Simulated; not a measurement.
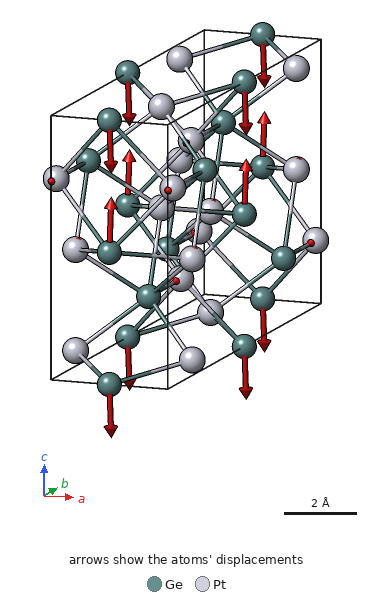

Lattice vibrations of solid Ge2Pt3, space group Cmcm (No. 63), at the zone centre. The optical levels lie at 53, 63, 68, 74, 75, 79, 90, 91, 106, 109, 118, 124, 143, 147, 150, 156, 160, 162, 172, 177, 178, 179, 182, 216, 219, 225, 241 cm⁻¹. One mode is drawn. Displacements are drawn as red arrows; their common scale and sign are arbitrary. Style: ball-and-stick. Shown: the conventional cell (2 times the calculation's cell), slightly off an axis. Lengths and directions refer to the drawn axes.

Theory: DFT PBEsol, scalar-relativistic, plane waves, PAW. Set-up: plane-wave cutoff 420 eV; k-point mesh 10 × 6 × 6; occupations fermi dirac; smearing width 0.15 eV; no spin polarisation.

The frequencies depend somewhat on the k-mesh and the smearing.

### Which of these frequencies is the drawn mode's?

The level at 182 cm⁻¹. This is the B₂u mode, optical level 23 of 27, counted from below, infrared-active by symmetry. The kinetic energy is shared as Ge 93 %, Pt 7 %. The crystal is a metal, so free carriers screen the infrared response.

Time and hardware: the PBEsol phonon run behind this needed 38 min (wall time) on 4 threads of Intel Xeon at 2.5 GHz (Skylake/Cascade Lake), with a peak memory of 7.2 GiB. The host was shared, so the time is rough. The program was a development build.
